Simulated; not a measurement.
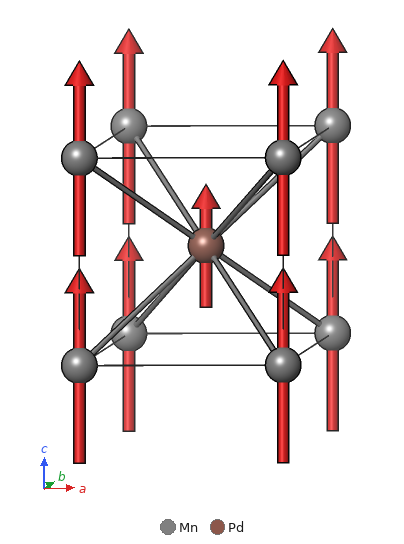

Figure: ball-and-stick view slightly off an axis. The edges of the simulation cell are marked. Arrows are the site magnetic moments above 0.25 μB; longer means larger, and red and blue are up and down (without spin-orbit coupling the axis itself is arbitrary).

This is the state reached for MnPd. Calculation details: unnamed code, DFT PBE, scalar-relativistic, plane waves, PAW; 420 eV cutoff, a 14×14×14 k-point mesh, Gaussian smearing of 0.1 eV, collinear spins.

> Name the magnetic order and give the moments.

Ferromagnetic (within this cell). Site moments: 1 Mn +4.0 μB and 1 Pd +0.4 μB. The net spin moment of the whole cell is 4.5 μB.

It derives from a structure listed in the Materials Project. The cell was then strained or its atoms displaced on purpose. It was the input of a calculation with the program.

Timing: the PBE single point behind this (2 atoms in its input) took 1.7 min of wall time on one thread (processor not recorded). The program was a development build.
